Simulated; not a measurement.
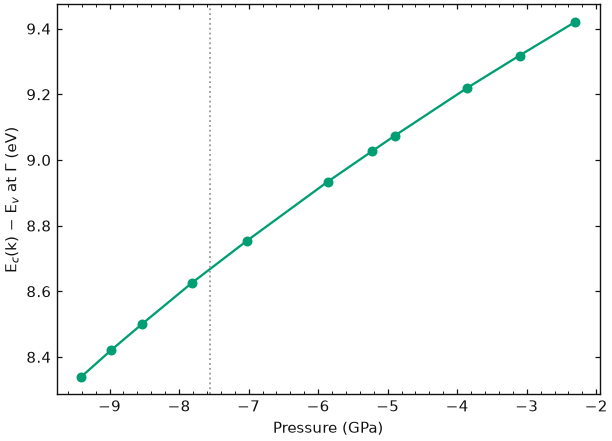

Lowest conduction level at Γ, counted from the valence-band top at Γ. One run is left out (dotted line).

System: rocksalt LiF, space group Fm-3m (No. 225), 2 atoms in the primitive cell. The cell is scaled uniformly. Computed with an electronic-structure code: LDA, built-in PAW set, no spin polarisation, no spin-orbit coupling, 10×10×10 k mesh, 420 eV cutoff.

| pressure | Γ (eV) | volume (Å³/atom) |
| --- | --- | --- |
| −9.4 GPa | 8.34 | 8.66 |
| −9.0 GPa | 8.42 | 8.58 |
| −8.5 GPa | 8.50 | 8.50 |
| −7.8 GPa | 8.63 | 8.37 |
| −7.0 GPa | 8.75 | 8.25 |
| −5.9 GPa | 8.93 | 8.09 |
| −5.2 GPa | 9.03 | 8.01 |
| −4.9 GPa | 9.07 | 7.96 |
| −3.9 GPa | 9.22 | 7.84 |
| −3.1 GPa | 9.32 | 7.76 |
| −2.3 GPa | 9.42 | 7.68 |

> Estimate the values at −7.6 GPa.

A fit through the other points gives 8.67 eV at Γ (a parabola). The run itself gives 8.67 eV, within 0.01 eV of the estimate.

> What is the pressure coefficient?

A straight line through the points has a slope of +152 at Γ (meV per GPa). The points bend away from straight lines by up to 0.03 eV, so these are means over the range.

The PAW data sets were made with another functional. LDA, GGA and most meta-GGA functionals understate gaps.

Cost: 12 timed runs behind this (inputs of 2 atoms) took 1 to 1.5 s of wall time each (median 1.2 s), on one thread of Arm Neoverse V1 or Arm Neoverse V2. Launch command: `dft run input.yaml --threads 1 --pin off --max-ram 3072MiB --backend cpu --events-out ev --progress --plain --runs-dir out`. The hosts were shared, so the times are rough. The program was a development build.
